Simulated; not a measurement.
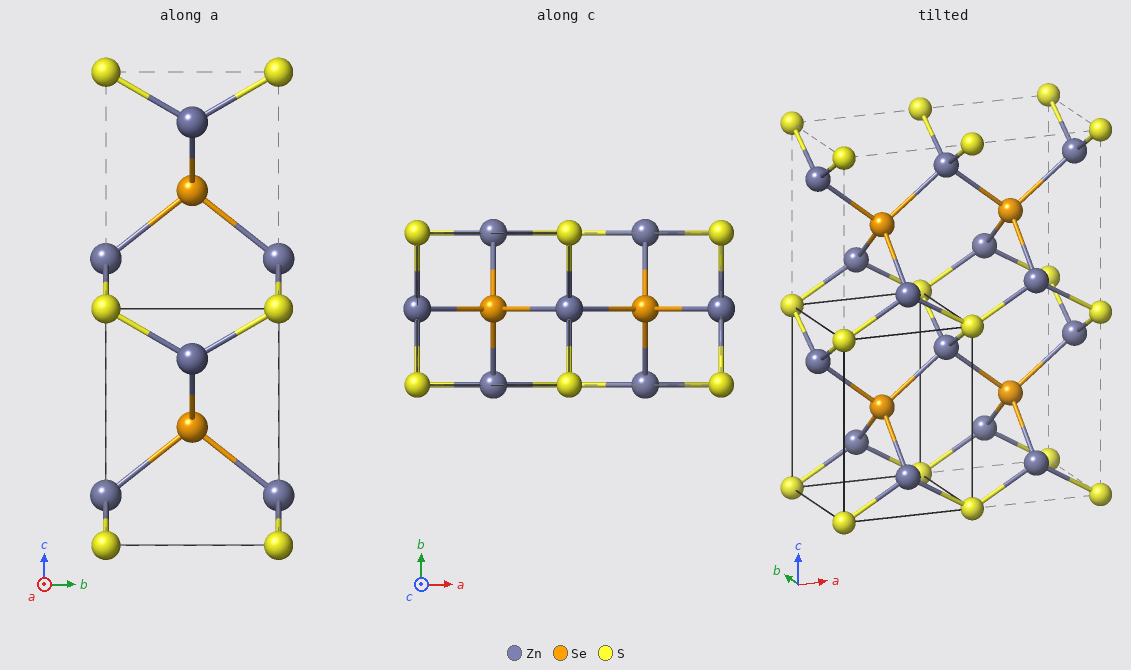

Ball-and-stick representation of a periodic structure, projected along the a axis, along the c axis and slightly off an axis. The structure is repeated 2×1×2 times; solid lines mark one conventional unit cell. Cell: a = 3.883 Å, b = 3.883 Å, c = 5.320 Å, α = 90.00°, β = 90.00°, γ = 90.00°.

Describe the crystal.

- Formula: Zn2SeS.
- Space group P-4m2 (No. 115), lattice primitive tetragonal.
- Atoms per cell: 4 (2 Zn, 1 Se, 1 S).
- About every Zn there are two Se and two S in a distorted tetrahedral arrangement (about 2.5 Å to Se, 2.2 Å to S). Se bonds to four Zn in a distorted tetrahedral arrangement at about 2.5 Å. The S atoms are each bonded to four Zn in a distorted tetrahedral arrangement at about 2.2 Å.
- The bonds build a three-dimensional framework.

The starting point was a structure listed in the Materials Project. The cell was then strained or its atoms displaced on purpose. It was run through an electronic-structure code as a DFT input.

At this level of theory the cell isn't at rest (force components up to 1.3 eV/Å), so its distances can differ from those at equilibrium, the more so the softer the solid.

Timing: the LDA single point behind this (4 atoms in its input) took 5.6 s of wall time on one thread (processor not recorded). The program was a development build.
